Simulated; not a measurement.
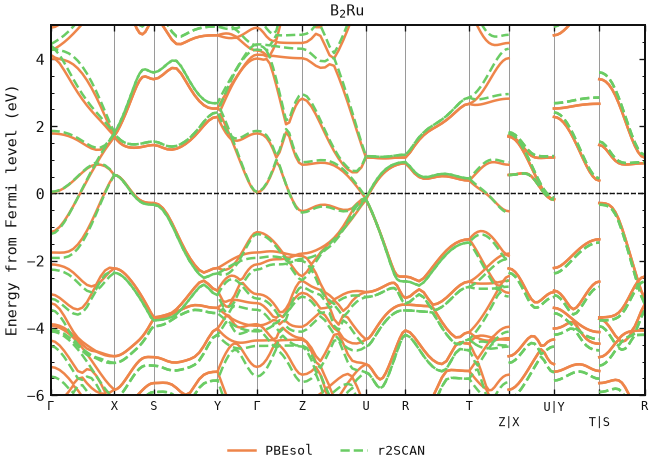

Band structures of B$_{2}$Ru, space group Pmmn, 6 atoms in the cell, by two methods on the same cell. Each is counted from its own Fermi level.

### What changes from one method to the other?

Both give a metal. The 5 bands that come within 1 eV of the Fermi level differ by 0.09 eV on average and by 0.27 eV at most (at Γ).

Settings. PBEsol: DFT PBEsol, scalar-relativistic, plane waves, PAW, no spin polarisation, 12×8×10 k mesh, 420 eV cutoff, Gaussian smearing of 0.1 eV. r2SCAN: DFT r2SCAN, scalar-relativistic, plane waves, PAW, no spin polarisation, 12×8×10 k mesh, 500 eV cutoff, Gaussian smearing of 0.1 eV.

Timing: of two timed runs behind this (inputs of 6 atoms), the shorter took 50 s of wall time and the longer 86 s, on 2 threads of Arm Neoverse V2. The hosts were shared, and the program was a development build.
